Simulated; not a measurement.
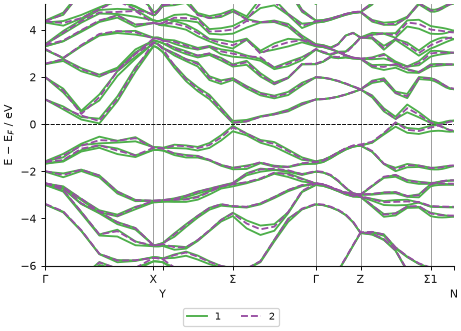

Band structures of TaP, space group I4_1md, 4 atoms in the primitive cell (a = 3.325 Å, c = 11.401 Å (tetragonal axes)), by two methods on the same cell. Each is counted from its own Fermi level.

Question: Which curve is which? The methods: PBEsol+SOC, PBEsol.

Answer: 1 is PBEsol+SOC; 2 is PBEsol. PBEsol+SOC gives a metal and PBEsol gives a metal. Spin-orbit coupling splits levels that are degenerate without it.

Settings. PBEsol+SOC: all-electron LAPW, relativistic spinors, spin-orbit coupling, no magnetisation, 8×8×8 k mesh, Fermi-Dirac smearing of 0.05 eV. PBEsol: all-electron LAPW, no spin polarisation, no spin-orbit coupling, 8×8×8 k mesh, Fermi-Dirac smearing of 0.05 eV.

In reduced coordinates of the cell that was run, X is (−0.5, 0.5, 0), Y is (−0.5, 0.5, −0.043), Σ is (−0.271, 0.271, −0.271), Z is (0.5, 0.5, −0.5), Σ1 is (0.271, 0.729, −0.729) and N is (0, 0.5, −0.5). Bands are joined in order of energy. The cell is at −4 GPa in PBEsol+SOC and −4 GPa in PBEsol. The cell is a database's computed one.

Wall times with 4 atoms in the input: PBEsol band structure, 54 s; PBEsol band structure with spin-orbit coupling, 4.4 min. They ran on 2 threads of Intel Xeon Platinum 8259CL (Skylake/Cascade Lake). This isn't a like-for-like benchmark. The hosts were shared, and the program was a development build.
